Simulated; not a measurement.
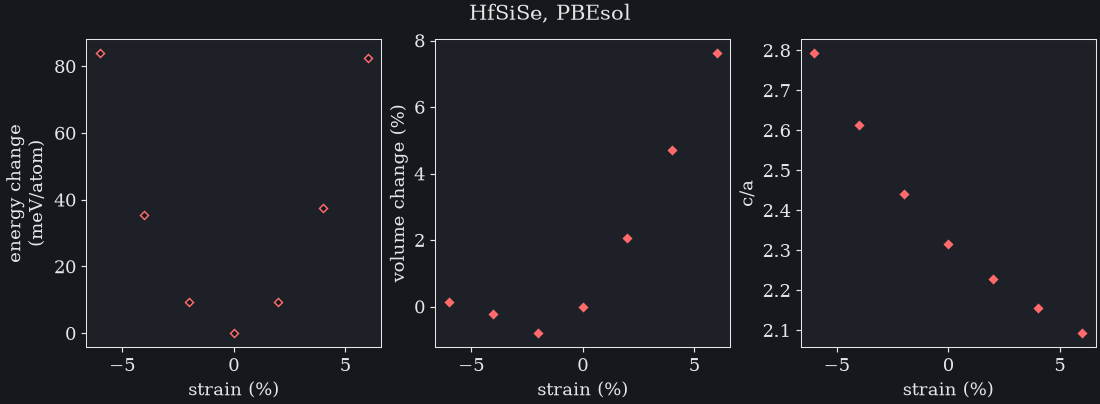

The picture above shows the energy change, volume change and c/a against strain for HfSiSe, space group P4/nmm (No. 129).

Structure:
```yaml
crystal:
  lattice:
    - [3.57273, 0.00000, 0.00000]
    - [0.00000, 3.57273, 0.00000]
    - [0.00000, 0.00000, 8.27397]
  atoms:
    - { symbol: Hf, position: [0.00000, 0.50000, 0.25522] }
    - { symbol: Hf, position: [0.50000, 0.00000, 0.74478] }
    - { symbol: Si, position: [0.00000, 0.00000, 0.00000] }
    - { symbol: Si, position: [0.50000, 0.50000, 0.00000] }
    - { symbol: Se, position: [0.00000, 0.50000, 0.62088] }
    - { symbol: Se, position: [0.50000, 0.00000, 0.37912] }
```

Method: energy, stress and cell of a relaxed crystal along a series of strains, atoms and what the cell freedom names relaxed within the symmetry; plane waves with PAW datasets, Γ-centred k mesh; energies extrapolated to zero smearing. Level: PBEsol, no spin polarisation.

- wave cutoff: 420 eV
- k mesh: 10×10×4
- occupations: Gaussian
- smearing width: 0.1 eV
- strain kind: biaxial in the ab plane
- cell freedom: length and tilt of c free

Is the starting structure at a minimum along this coordinate?

Yes: the energy rises on both sides of the starting structure, which is therefore a minimum along this path.

Read off the course of the volume change.

It goes from 0.14 % at strain −6 % to 7.61 % at 6 %, not monotonically, with a low of −0.80 % at −2 %.

How does the c/a vary with strain?

It falls from 2.7921 at strain −6 % to 2.0924 at 6 %.

Is there a gap?

No, the levels on the k mesh show a metal at every point.

Wall-clock times with 6 atoms in the input: PBEsol single point, 23 s; PBEsol cell relaxation (6 runs), 2.8 to 4.8 min each. They ran on one thread of Arm Neoverse V2. Launch command: `dft run input.yaml --threads 1 --pin off --max-ram 2560MiB --backend cpu --events-out ev --progress --plain --runs-dir out`. The times give a sense of scale, and aren't a controlled comparison. The hosts were shared, and the program was a development build.
